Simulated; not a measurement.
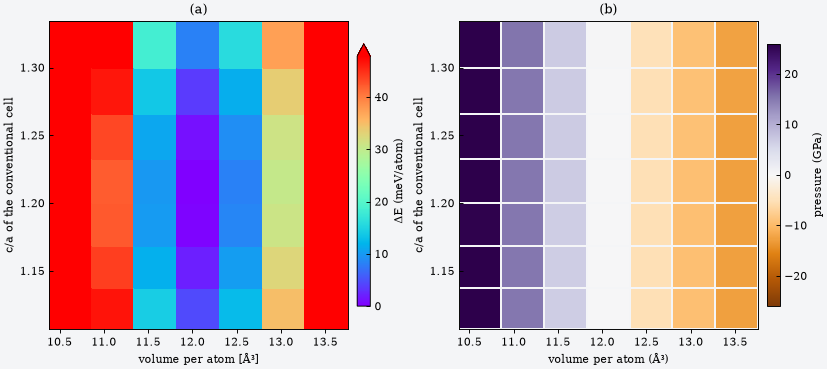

ZnNi (P4/mmm, No. 123; 2 atoms in the cell). The energy is mapped over volume and the cell's shape. First axis: volume per atom. Second axis: c/a of the conventional cell. Nothing is relaxed (symmetry fixes all fractional coordinates). The scan uses a 7 × 7 grid. Points are written as (first, second). All energies are given in meV/atom relative to the lowest grid point. The runs have no spin polarisation; a magnetic state may lie lower. The calculation used an electronic-structure code, DFT PBE, scalar-relativistic, plane waves, PAW. Settings: cutoff 520 eV, k-mesh 18×18×16 in the order of the run's cell vectors, gaussian smearing 0.15 eV, no spin polarisation.

Panel (a) is the energy; panel (b) is the computed pressure, in GPa.

In the figure: one coloured cell a grid point, one colour for all values above the top of the scale.

Q: How does the pressure vary over the map, and what is it at the lowest grid point?

A: It runs from −12.7 GPa at (13.52 Å³, 1.153) to 26.0 GPa at (10.62 Å³, 1.317). At the lowest grid point, (12.07 Å³, 1.216), it is 0.0 GPa. The pressure is minus the slope of the energy with volume, so it vanishes at the true minimum, which need not be a grid point.

Run time: the run behind this (2 atoms in its input) needed 13 min of wall time on 2 threads of Intel Xeon Platinum 8488C (Sapphire Rapids). Launch command: `dft run input.yaml --threads 2 --pin off --max-ram 4096MiB --backend cpu --events-out ev --progress --plain --runs-dir out`. The host was shared with other jobs. The program was a development build.
